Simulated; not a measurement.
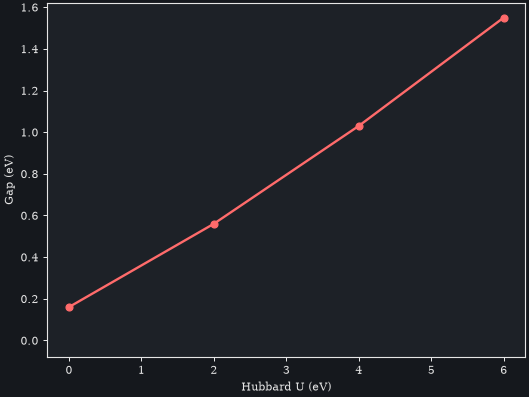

Band gap on the k mesh against U.

System: rocksalt YN, space group Fm-3m, 2 atoms in the primitive cell; cubic a = 4.877 Å. A Hubbard U on Y d is varied. Computed with an electronic-structure code: PBEsol, all-electron LAPW, no spin polarisation, no spin-orbit coupling, 9×9×9 k mesh in the self-consistent step, Fermi-Dirac smearing of 0.05 eV.

What does U do to the gap?

Answer. The gap goes from 0.16 eV at U = 0 eV to 1.55 eV at U = 6 eV. It grows by about 0.23 eV for each eV of U.

| U (eV) | gap (eV) |
| --- | --- |
| 0 | 0.16 |
| 2 | 0.56 |
| 4 | 1.03 |
| 6 | 1.55 |

An odd mesh through Γ misses points on the zone boundary, where band edges often lie. U is the effective U less J, on atomic orbitals that reach past the spheres. LDA, GGA and most meta-GGA functionals understate gaps. The size of a U depends on the program's projectors, so values don't carry over to other programs.

Timing: 4 timed runs behind this (inputs of 2 atoms) took 4.3 to 6.1 s of wall time each, on one thread of Intel Xeon Platinum 8488C (Sapphire Rapids). The hosts were shared, so the times are rough. The program was a development build.
